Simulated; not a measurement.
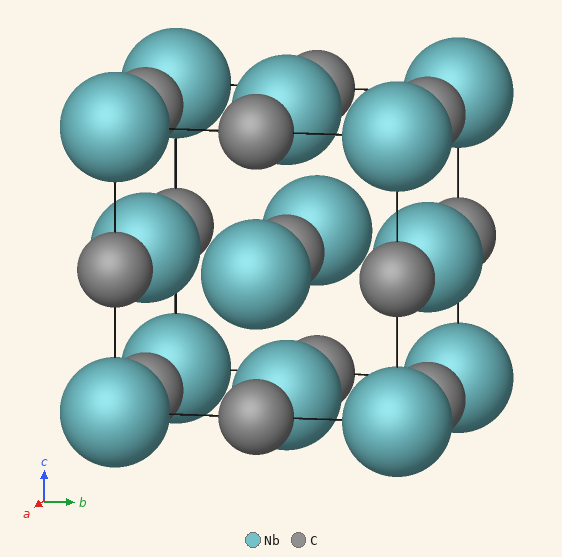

Structure drawing (spheres-only), viewed slightly off an axis. The wireframe shows the conventional unit cell.

Cell parameters: a = 4.40 Å, b = 4.40 Å, c = 4.40 Å, α = 90.00°, β = 90.00°, γ = 90.00°.

Determine the stoichiometry.

NbC. The cell holds 4 Nb, 4 C, counting shared atoms by their share.

What lattice type does the structure have?

Face-centred cubic.

Give the space group.

Fm-3m (No. 225), with Nb on 4a and C on 4b.

What is the name of this structure type?

Rock salt (NaCl type).

The structure comes from a structure as deposited in the Crystallography Open Database. Earlier steps of the study may have refined or changed the cell and positions. An electronic-structure calculation with the program was run on it.

At this level of theory the cell isn't at rest (compressed, at 19 GPa), so its distances can differ from those at equilibrium, the more so the softer the solid.

Timing: the run behind this (2 atoms in its input) took 3.5 s of wall time on one thread (processor not recorded). The program was a development build.
